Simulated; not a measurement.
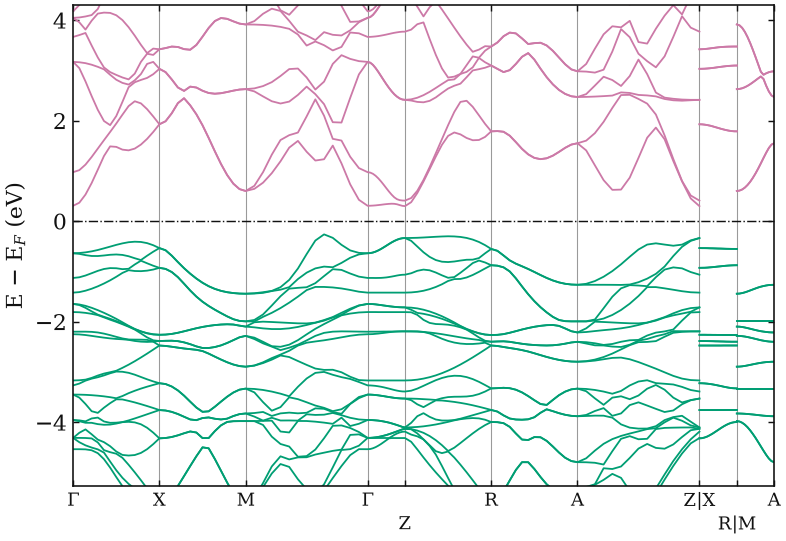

Band structure. Energies are counted from the Fermi level.

Q: Which system does the plot belong to?
A. B2W, space group P6/mmm (No. 191), 3 atoms in the cell; r2SCAN
B. CuBiSeO, space group P4/nmm, 8 atoms in the cell; r2SCAN
C. SiNi, space group P2_13 (No. 198), 8 atoms in the cell; PBEsol, no spin polarisation

A: B. The bands leave a gap. The gap along this path is 0.56 eV and indirect, from the valence-band top between M and Γ to the conduction-band bottom at Z; the smallest direct gap is 0.64 eV, at Z. The top valence band spans 1.2 eV and the lowest conduction band 2.1 eV. The direct gaps are 2.04 eV at M, 2.34 eV at R and 2.82 eV at A. A primitive tetragonal lattice: the path Γ–X–M–Γ–Z–R–A–Z|X–R|M–A runs through the special points of its Brillouin zone.

Computed with an electronic-structure code: DFT r2SCAN, scalar-relativistic, plane waves, PAW, no spin polarisation, 10×10×4 k mesh, 500 eV cutoff, Gaussian smearing of 0.02 eV.

Spin-orbit coupling is left out, which matters for Bi.

Wall-clock times: r2SCAN single point (2 runs, 3 to 8 atoms), 2.2 to 2.6 min each on 1 to 2 threads; PBEsol single point (8 atoms), 2.5 min on 2 threads. They ran on various AMD EPYC and Intel Xeon processors. This isn't a like-for-like benchmark. The hosts were shared with other jobs. The program was a development build.
